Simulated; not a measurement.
**Cu: geometry relaxation (part 1 of 2)**

- system: Cu (slab, 5 atoms in the cell)
- method: DFT r2SCAN, scalar-relativistic, plane waves, PAW, no spin polarisation

The structure derives from a Materials Project entry. The input holds or restrains some coordinates. It belongs to a series of runs on one base structure; here: clean slab, lower half held.

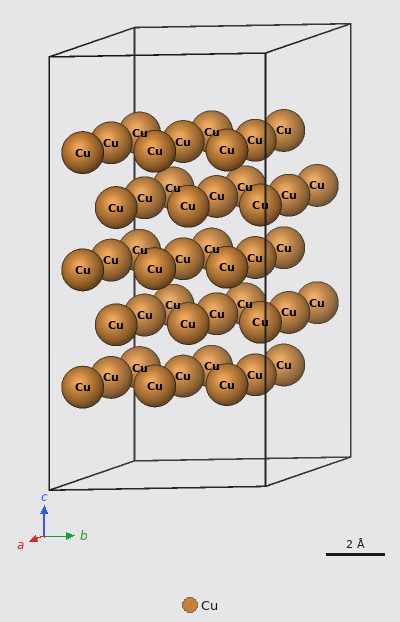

*The starting structure (spheres-only view of the 3 × 3 repeat of the cell, with the vacuum cut short, seen slightly off an axis). An atom can appear more than once, as a periodic image.*

### Summary

| quantity | value |
| --- | --- |
| outcome | converged under the restraints of the input |
| electrons treated | 95 |
| free energy | −33155.0239 eV |
| work function, top face | 4.77 eV |
| work function, bottom face | 4.78 eV |
| Fermi energy | 4.251 eV |
| gap on the k-point mesh | none (metallic) |
| final volume | 140.08 Å³ |
| work function (upper face) | 4.77 eV |
| largest force (length of the vector) at the end, held atoms and coordinates included | 0.067 eV/Å |
| hardware | 2 threads of AMD EPYC (Zen 5), 32 GiB of memory available, shared host |
| wall time | 20 s (CPU time 39 s) |
| peak memory | 0.81 GiB |

Warnings of the run: the exchange-correlation potential is rough where the density is thin.

### The input
```yaml
crystal:
  lattice:
    - [2.5305027254, 0.0, 0.0]
    - [-1.2652513627, 2.1914796445, 0.0]
    - [0.0, 0.0, 25.2597111201]
  atoms:
    - { symbol: Cu, position: [0.6666666667, 0.3333333333, 0.3365042442] }
    - { symbol: Cu, position: [0.3333333333, 0.6666666667, 0.4182521221] }
    - { symbol: Cu, position: [0.6666666667, 0.3333333333, 0.5] }
    - { symbol: Cu, position: [0.3333333333, 0.6666666667, 0.5817478779] }
    - { symbol: Cu, position: [0.6666666667, 0.3333333333, 0.6634957558] }
basis:
  ecutwfc: 500
kpoints:
  mp_grid: { grid: [12, 12, 1] }
hamiltonian:
  xc: r2scan
scf:
  occupations: { method: gaussian, width: 0.1 }
output:
  forces: true
  eigenvalues: true
  write_density: true
  write_potential: true
  elf: true
  volumetric_format: npy
relax:
  adjacent_minimum: "off"
  f_tol: 0.03
  max_steps: 70
  constraints: [{ sites: [0, 1] }]
efield:
  axis: 3
  dipole_correction: true
  ramp_width: 0.04
```

Launch command:
```bash
dft run input.yaml --threads 2 --pin off --max-ram 5120MiB --backend cpu --events-out ev --progress --plain --runs-dir out
```

### Output
```
Engine: dft, x86_64-unknown-linux-gnu
Pseudopotentials: kind: paw
Pseudopotential: Cu, paw, valence charge 19, recommended cutoff 500 eV (meta_gga), Cu.paw
Functional definition: r2SCAN
  parameter k0 = 0.174
  parameter k1 = 0.065
  parameter a1 = 4.9479
  exchange = r2scan_x(k0 = k0, k1 = k1, a1 = a1)
  correlation = r2scan_c
Crystal: 5 atoms, lattice volume = 140.079 Å³
Basis set: ecut = 500 eV, 3531 PW (Γ), exchange–correlation on 80×80×768 points (64 copies of the dense FFT grid, shifted against one another)
Bands: 57, of which v1, the nominal top of the filled ones, is band 48 counted from 1 (47 counted from 0)
Symmetry: 6 space group operations
k-points: 19 of 144 (time reversal used)
Non-local potential: Cu, projectors of the file, l = 0: 3, l = 1: 2, l = 2: 3, l = 3: 1
PAW form: soft (Blöchl's): semilocal exchange-correlation on the pseudo side does not see the compensation charge
PAW frozen core: Cu, regenerated for the run's functional (the file was generated under x = pbe(κ = 0.804, μ = 0.2195149727645171), c = pbe(β = 0.06672455060314922))
PAW one-centre angular grid: Cu, 590 points (default); XC on 160 Gauss nodes
Initial density: superposition of atomic densities (neutral atoms: chi_scale 0, normalization atom), corrected by the library's trained network
Initial wavefunctions: pseudopotential atomic-orbital guess
Functional: x = r2scan, c = r2scan; τ floored in thin density (d = 2e-4 eV/Å³)
SCF iter   1: F=—  HF=-33155.116120 eV  |F-HF|=—  |Δ(HF+E_count)|=         —  Δρ=2.74e-2  dr2=6.83e-1  dr2_τ=4.63e-3  ethr=1.77e-3  p=0.000 e·Å  D=5.69e-13 V/Å  ΔV_dip=-0.00 eV  dr2_dipole=6.41e-7  V_vac-E_F(+/−)=5.08/5.08 eV  ⟨swp⟩=8.1  Hψ=4550  notcnv=0  defer=17
efield: sawtooth ramp at fractional position 0.9800 (placed from the atoms, in the widest stretch of the axis that holds none; the zero of the levels goes with the place), width 0.0400; the density the first Hamiltonian is built on has a dipole p = 0.000 e·Å; the dipole correction subtracts the counter field D = 5.69e-13 V/Å, which shifts the + side's vacuum level by -0.00 eV against the − side's; the planar-averaged density in the ramp window peaks in size at 2.8e-5 e/Å³
preconditioner: auto → LDOS  [metal: Δε(μ)=0.080 eV  Ē_g=9.185 eV  σ=0.100 eV  W_gap=0.38  n_scr=20 (ndim 8)  ℏωp=23.3 eV  f_vac=0.555  D(μ)=2.03/eV (n_scr^D=12)  β→1.0]
SCF iter   2: F=—  HF=-33155.936826 eV  |F-HF|=—  |Δ(HF+E_count)|=   8.21e-1  Δρ=7.08e-2  dr2=3.82e0  dr2_τ=2.00e-2  ethr=7.19e-4  p=0.000 e·Å  D=1.92e-5 V/Å  ΔV_dip=-0.00 eV  dr2_dipole=3.18e-7  V_vac-E_F(+/−)=4.61/4.61 eV  ⟨swp⟩=3.1  Hψ=2859  notcnv=0  defer=44  recentre
SCF iter   3: F=—  HF=-33155.043125 eV  |F-HF|=—  |Δ(HF+E_count)|=   8.94e-1  Δρ=1.01e-2  dr2=1.43e-1  dr2_τ=6.47e-4  ethr=7.19e-4  p=0.000 e·Å  D=2.66e-6 V/Å  ΔV_dip=-0.00 eV  dr2_dipole=3.73e-8  V_vac-E_F(+/−)=5.02/5.02 eV  ⟨swp⟩=2.9  Hψ=2599  notcnv=0  defer=44
SCF iter   4: F=—  HF=-33155.023578 eV  |F-HF|=—  |Δ(HF+E_count)|=   1.95e-2  Δρ=1.67e-3  dr2=2.21e-2  dr2_τ=2.67e-5  ethr=1.50e-4  p=-0.000 e·Å  D=-2.67e-6 V/Å  ΔV_dip=0.00 eV  dr2_dipole=1.54e-9  V_vac-E_F(+/−)=4.92/4.92 eV  ⟨swp⟩=2.1  Hψ=1629  notcnv=0  defer=44
SCF iter   5: F=—  HF=-33155.024062 eV  |F-HF|=—  |Δ(HF+E_count)|=   4.84e-4  Δρ=3.03e-3  dr2=8.91e-3  dr2_τ=5.71e-5  ethr=2.33e-5  p=0.000 e·Å  D=4.96e-6 V/Å  ΔV_dip=-0.00 eV  dr2_dipole=2.97e-7  V_vac-E_F(+/−)=4.83/4.83 eV  ⟨swp⟩=2.1  Hψ=1588  notcnv=0  defer=44
SCF iter   6: F=—  HF=-33155.022701 eV  |F-HF|=—  |Δ(HF+E_count)|=   1.36e-3  Δρ=5.36e-4  dr2=3.47e-4  dr2_τ=4.98e-6  ethr=9.38e-6  p=-0.000 e·Å  D=-6.06e-6 V/Å  ΔV_dip=0.00 eV  dr2_dipole=5.64e-9  V_vac-E_F(+/−)=4.80/4.80 eV  ⟨swp⟩=2.0  Hψ=1586  notcnv=0  defer=44
SCF iter   7: F=—  HF=-33155.022714 eV  |F-HF|=—  |Δ(HF+E_count)|=   1.31e-5  Δρ=1.19e-4  dr2=6.14e-5  dr2_τ=4.43e-7  ethr=3.65e-7  p=-0.000 e·Å  D=-1.82e-6 V/Å  ΔV_dip=0.00 eV  dr2_dipole=4.81e-9  V_vac-E_F(+/−)=4.81/4.81 eV  ⟨swp⟩=2.1  Hψ=1621  notcnv=0  defer=44
SCF iter   8: F=-33155.022717 eV  HF=-33155.022724 eV  |F-HF|=7.14e-6  |Δ(HF+E_count)|=   1.05e-5  Δρ=8.55e-5  dr2=1.30e-5  dr2_τ=5.52e-8  ethr=2.37e-8  p=-0.000 e·Å  D=-2.49e-6 V/Å  ΔV_dip=0.00 eV  dr2_dipole=1.55e-10  V_vac-E_F(+/−)=4.80/4.80 eV  ⟨swp⟩=20.6  Hψ=11960  notcnv=0
SCF 1 converged in 8 iterations: F = -33155.022717 eV  dr2 = 1.30e-5
  greatest PAW one-centre occupation: 1.000 electrons in one spin orbital (limit 2), on the Cu atom at site 0 (counted from 0), in its partial waves of l = 0
relax step   1: F+E_penalty+E_count = -33155.02271694 eV  Δ(F+E_penalty+E_count) = +0.000e0 eV  max|allowed force component| = 6.445e-2 eV/Å  Δτ_max = 0.0000 Å  (8 SCF iters, dr2 threshold 2.25e-5 eV, accepted)
Initial density: handed on by an earlier stage of this run
Initial wavefunctions: those handed on with the density
iter 1 solved again at ethr=9.21e-6 eV; its pass at ethr=3.10e-3 eV (dr2=8.75e-3 eV) is discarded
SCF iter   1: F=—  HF=-33155.005109 eV  |F-HF|=—  |Δ(HF+E_count)|=         —  Δρ=1.29e-3  dr2=8.19e-3  dr2_τ=2.35e-2  ethr=9.21e-6  p=-0.000 e·Å  D=-2.78e-6 V/Å  ΔV_dip=0.00 eV  dr2_dipole=2.79e-3  V_vac-E_F(+/−)=4.79/4.79 eV  ⟨swp⟩=2.0  Hψ=3144  notcnv=0  defer=44
efield: sawtooth ramp at fractional position 0.9800 (handed on by an earlier solve), width 0.0400; the density the first Hamiltonian is built on has a dipole p = -0.000 e·Å; the dipole correction subtracts the counter field D = -2.78e-6 V/Å, which shifts the + side's vacuum level by +0.00 eV against the − side's; the planar-averaged density in the ramp window peaks in size at 2.7e-6 e/Å³
preconditioner: auto → LDOS  [metal: Δε(μ)=0.080 eV  Ē_g=8.992 eV  σ=0.100 eV  W_gap=0.40  n_scr=20 (ndim 8)  ℏωp=23.3 eV  f_vac=0.555  D(μ)=2.60/eV (n_scr^D=14)  β→1.0]
SCF iter   2: F=—  HF=-33155.023684 eV  |F-HF|=—  |Δ(HF+E_count)|=   1.86e-2  Δρ=9.71e-4  dr2=2.69e-3  dr2_τ=1.28e-5  ethr=8.62e-6  p=0.001 e·Å  D=1.53e-3 V/Å  ΔV_dip=-0.04 eV  dr2_dipole=3.48e-4  V_vac-E_F(+/−)=4.75/4.79 eV  ⟨swp⟩=2.0  Hψ=2017  notcnv=0  defer=44
SCF iter   3: F=—  HF=-33155.023359 eV  |F-HF|=—  |Δ(HF+E_count)|=   3.25e-4  Δρ=6.77e-4  dr2=9.27e-4  dr2_τ=4.05e-6  ethr=2.83e-6  p=0.001 e·Å  D=8.47e-4 V/Å  ΔV_dip=-0.02 eV  dr2_dipole=2.70e-4  V_vac-E_F(+/−)=4.77/4.79 eV  ⟨swp⟩=2.0  Hψ=1575  notcnv=0  defer=44
SCF iter   4: F=—  HF=-33155.023344 eV  |F-HF|=—  |Δ(HF+E_count)|=   1.49e-5  Δρ=3.79e-4  dr2=2.86e-4  dr2_τ=1.08e-6  ethr=9.75e-7  p=0.001 e·Å  D=6.74e-4 V/Å  ΔV_dip=-0.02 eV  dr2_dipole=9.17e-5  V_vac-E_F(+/−)=4.78/4.79 eV  ⟨swp⟩=2.0  Hψ=1531  notcnv=0  defer=44
SCF iter   5: F=—  HF=-33155.023320 eV  |F-HF|=—  |Δ(HF+E_count)|=   2.39e-5  Δρ=1.37e-4  dr2=5.61e-5  dr2_τ=2.53e-7  ethr=3.01e-7  p=0.000 e·Å  D=4.79e-4 V/Å  ΔV_dip=-0.01 eV  dr2_dipole=1.94e-5  V_vac-E_F(+/−)=4.78/4.79 eV  ⟨swp⟩=2.1  Hψ=1561  notcnv=0  defer=44
SCF iter   6: F=—  HF=-33155.023455 eV  |F-HF|=—  |Δ(HF+E_count)|=   1.34e-4  Δρ=7.68e-5  dr2=9.00e-6  dr2_τ=4.36e-8  ethr=5.90e-8  p=0.000 e·Å  D=2.48e-4 V/Å  ΔV_dip=-0.01 eV  dr2_dipole=2.03e-6  V_vac-E_F(+/−)=4.78/4.79 eV  ⟨swp⟩=2.0  Hψ=1588  notcnv=0  defer=44
SCF iter   7: F=—  HF=-33155.023454 eV  |F-HF|=—  |Δ(HF+E_count)|=   7.37e-7  Δρ=3.11e-5  dr2=1.59e-6  dr2_τ=1.20e-8  ethr=9.47e-9  p=0.000 e·Å  D=2.40e-4 V/Å  ΔV_dip=-0.01 eV  dr2_dipole=7.34e-7  V_vac-E_F(+/−)=4.78/4.79 eV  ⟨swp⟩=2.0  Hψ=1537  notcnv=0  defer=44
SCF iter   8: F=—  HF=-33155.023454 eV  |F-HF|=—  |Δ(HF+E_count)|=   1.14e-8  Δρ=8.99e-6  dr2=4.06e-7  dr2_τ=1.64e-9  ethr=1.68e-9  p=0.000 e·Å  D=2.04e-4 V/Å  ΔV_dip=-0.01 eV  dr2_dipole=2.06e-7  V_vac-E_F(+/−)=4.78/4.79 eV  ⟨swp⟩=2.2  Hψ=1639  notcnv=0  defer=44
SCF iter   9: F=-33155.023454 eV  HF=-33155.023454 eV  |F-HF|=3.38e-8  |Δ(HF+E_count)|=   5.43e-9  Δρ=4.16e-6  dr2=5.48e-8  dr2_τ=3.69e-10  ethr=1.05e-10  p=0.000 e·Å  D=1.73e-4 V/Å  ΔV_dip=-0.00 eV  dr2_dipole=3.14e-8  V_vac-E_F(+/−)=4.78/4.79 eV  ⟨swp⟩=15.5  Hψ=9218  notcnv=0
SCF 2 converged in 9 iterations: F = -33155.023454 eV  dr2 = 5.48e-8
relax step   2: F+E_penalty+E_count = -33155.02345402 eV  Δ(F+E_penalty+E_count) = -7.371e-4 eV  max|allowed force component| = 4.235e-2 eV/Å  Δτ_max = 0.0153 Å  (9 SCF iters, accepted)
SCF iter   1: F=—  HF=-33154.973079 eV  |F-HF|=—  |Δ(HF+E_count)|=         —  Δρ=2.21e-3  dr2=2.53e-2  dr2_τ=6.74e-2  ethr=2.47e-4  p=0.000 e·Å  D=1.72e-4 V/Å  ΔV_dip=-0.00 eV  dr2_dipole=9.94e-3  V_vac-E_F(+/−)=4.77/4.78 eV  ⟨swp⟩=3.4  Hψ=2172  notcnv=0  defer=44
efield: sawtooth ramp at fractional position 0.9800 (handed on by an earlier solve), width 0.0400; the density the first Hamiltonian is built on has a dipole p = 0.000 e·Å; the dipole correction subtracts the counter field D = 1.72e-4 V/Å, which shifts the + side's vacuum level by -0.00 eV against the − side's; the planar-averaged density in the ramp window peaks in size at 3.5e-6 e/Å³
preconditioner: auto → LDOS  [metal: Δε(μ)=0.061 eV  Ē_g=9.004 eV  σ=0.100 eV  W_gap=0.31  n_scr=20 (ndim 8)  ℏωp=23.3 eV  f_vac=0.556  D(μ)=2.49/eV (n_scr^D=14)  β→1.0]
SCF iter   2: F=—  HF=-33155.024842 eV  |F-HF|=—  |Δ(HF+E_count)|=   5.18e-2  Δρ=1.55e-3  dr2=8.23e-3  dr2_τ=3.61e-5  ethr=2.66e-5  p=0.002 e·Å  D=2.93e-3 V/Å  ΔV_dip=-0.07 eV  dr2_dipole=1.91e-3  V_vac-E_F(+/−)=4.71/4.78 eV  ⟨swp⟩=2.0  Hψ=2284  notcnv=0  defer=44
SCF iter   3: F=—  HF=-33155.023935 eV  |F-HF|=—  |Δ(HF+E_count)|=   9.07e-4  Δρ=1.18e-3  dr2=3.41e-3  dr2_τ=1.01e-5  ethr=8.66e-6  p=0.001 e·Å  D=1.63e-3 V/Å  ΔV_dip=-0.04 eV  dr2_dipole=1.17e-3  V_vac-E_F(+/−)=4.74/4.78 eV  ⟨swp⟩=2.0  Hψ=1575  notcnv=0  defer=44
SCF iter   4: F=—  HF=-33155.023880 eV  |F-HF|=—  |Δ(HF+E_count)|=   5.48e-5  Δρ=6.36e-4  dr2=9.05e-4  dr2_τ=3.01e-6  ethr=3.59e-6  p=0.001 e·Å  D=1.39e-3 V/Å  ΔV_dip=-0.04 eV  dr2_dipole=3.18e-4  V_vac-E_F(+/−)=4.75/4.79 eV  ⟨swp⟩=2.0  Hψ=1579  notcnv=0  defer=44
SCF iter   5: F=—  HF=-33155.023804 eV  |F-HF|=—  |Δ(HF+E_count)|=   7.59e-5  Δρ=2.51e-4  dr2=1.83e-4  dr2_τ=8.15e-7  ethr=9.53e-7  p=0.001 e·Å  D=9.84e-4 V/Å  ΔV_dip=-0.02 eV  dr2_dipole=6.92e-5  V_vac-E_F(+/−)=4.76/4.78 eV  ⟨swp⟩=2.1  Hψ=1561  notcnv=0  defer=44
SCF iter   6: F=—  HF=-33155.023791 eV  |F-HF|=—  |Δ(HF+E_count)|=   1.30e-5  Δρ=1.16e-4  dr2=1.68e-5  dr2_τ=1.09e-7  ethr=1.93e-7  p=0.000 e·Å  D=5.91e-4 V/Å  ΔV_dip=-0.01 eV  dr2_dipole=2.72e-6  V_vac-E_F(+/−)=4.77/4.78 eV  ⟨swp⟩=2.0  Hψ=1536  notcnv=0  defer=44
SCF iter   7: F=—  HF=-33155.023926 eV  |F-HF|=—  |Δ(HF+E_count)|=   1.35e-4  Δρ=5.82e-5  dr2=5.35e-6  dr2_τ=3.67e-8  ethr=1.77e-8  p=0.000 e·Å  D=5.79e-4 V/Å  ΔV_dip=-0.01 eV  dr2_dipole=2.26e-6  V_vac-E_F(+/−)=4.77/4.78 eV  ⟨swp⟩=2.0  Hψ=1561  notcnv=0  defer=44
SCF iter   8: F=—  HF=-33155.023926 eV  |F-HF|=—  |Δ(HF+E_count)|=   2.90e-7  Δρ=1.39e-5  dr2=1.72e-6  dr2_τ=4.77e-9  ethr=5.63e-9  p=0.000 e·Å  D=5.20e-4 V/Å  ΔV_dip=-0.01 eV  dr2_dipole=9.25e-7  V_vac-E_F(+/−)=4.77/4.78 eV  ⟨swp⟩=2.1  Hψ=1583  notcnv=0  defer=44
SCF iter   9: F=—  HF=-33155.023926 eV  |F-HF|=—  |Δ(HF+E_count)|=   8.74e-9  Δρ=6.95e-6  dr2=1.95e-7  dr2_τ=1.08e-9  ethr=1.82e-9  p=0.000 e·Å  D=4.58e-4 V/Å  ΔV_dip=-0.01 eV  dr2_dipole=1.20e-7  V_vac-E_F(+/−)=4.77/4.78 eV  ⟨swp⟩=2.1  Hψ=1305  notcnv=0  defer=44
SCF iter  10: F=-33155.023926 eV  HF=-33155.023926 eV  |F-HF|=6.70e-9  |Δ(HF+E_count)|=   2.61e-8  Δρ=5.40e-6  dr2=4.48e-8  dr2_τ=2.56e-10  ethr=1.05e-10  p=0.000 e·Å  D=4.21e-4 V/Å  ΔV_dip=-0.01 eV  dr2_dipole=1.84e-9  V_vac-E_F(+/−)=4.77/4.78 eV  ⟨swp⟩=17.4  Hψ=9034  notcnv=0
SCF 3 converged in 10 iterations: F = -33155.023926 eV  dr2 = 4.48e-8
relax step   3: F+E_penalty+E_count = -33155.02392597 eV  Δ(F+E_penalty+E_count) = -4.720e-4 eV  max|allowed force component| = 1.732e-3 eV/Å  Δτ_max = 0.0264 Å  (10 SCF iters, accepted)
iter 1 solved again at ethr=4.71e-11 eV; its pass at ethr=3.10e-3 eV (dr2=4.48e-8 eV) is discarded
SCF iter   1: F=—  HF=-33155.023926 eV  |F-HF|=—  |Δ(HF+E_count)|=         —  Δρ=5.40e-6  dr2=4.48e-8  dr2_τ=2.56e-10  ethr=4.71e-11  p=0.000 e·Å  D=4.21e-4 V/Å  ΔV_dip=-0.01 eV  dr2_dipole=1.84e-9  V_vac-E_F(+/−)=4.77/4.78 eV  ⟨swp⟩=1.0  Hψ=3600  notcnv=0
efield: sawtooth ramp at fractional position 0.9800 (kept from the solve that this one continues, or follows in the run), width 0.0400; the density the first Hamiltonian is built on has a dipole p = 0.000 e·Å; the dipole correction subtracts the counter field D = 4.21e-4 V/Å, which shifts the + side's vacuum level by -0.01 eV against the − side's; the planar-averaged density in the ramp window peaks in size at 3.6e-6 e/Å³
preconditioner: auto → LDOS  [metal: Δε(μ)=0.072 eV  Ē_g=9.000 eV  σ=0.100 eV  W_gap=0.37  n_scr=20 (ndim 8)  ℏωp=23.3 eV  f_vac=0.557  D(μ)=2.63/eV (n_scr^D=14)  β→1.0]
SCF iter   2: F=-33155.023926 eV  HF=-33155.023926 eV  |F-HF|=7.06e-8  |Δ(HF+E_count)|=   3.76e-8  Δρ=8.65e-6  dr2=6.29e-8  dr2_τ=3.07e-10  ethr=4.71e-11  p=0.000 e·Å  D=4.03e-4 V/Å  ΔV_dip=-0.01 eV  dr2_dipole=2.88e-10  V_vac-E_F(+/−)=4.77/4.78 eV  ⟨swp⟩=12.6  Hψ=8673  notcnv=0
SCF 4 converged in 2 iterations: F = -33155.023926 eV  dr2 = 6.29e-8
```

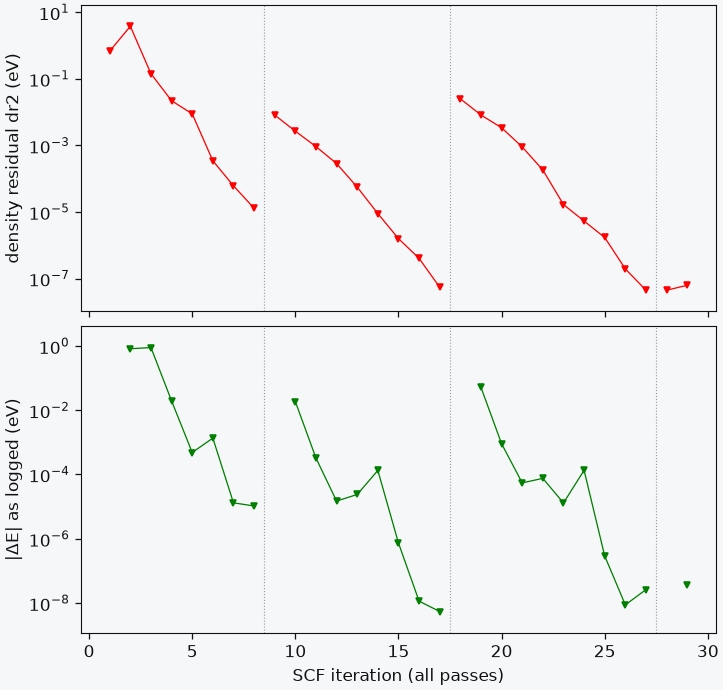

*Convergence of the self-consistent field: density residual dr2 and size of the energy change against the SCF iteration. Dotted lines part the SCF passes that the log prints in full.*
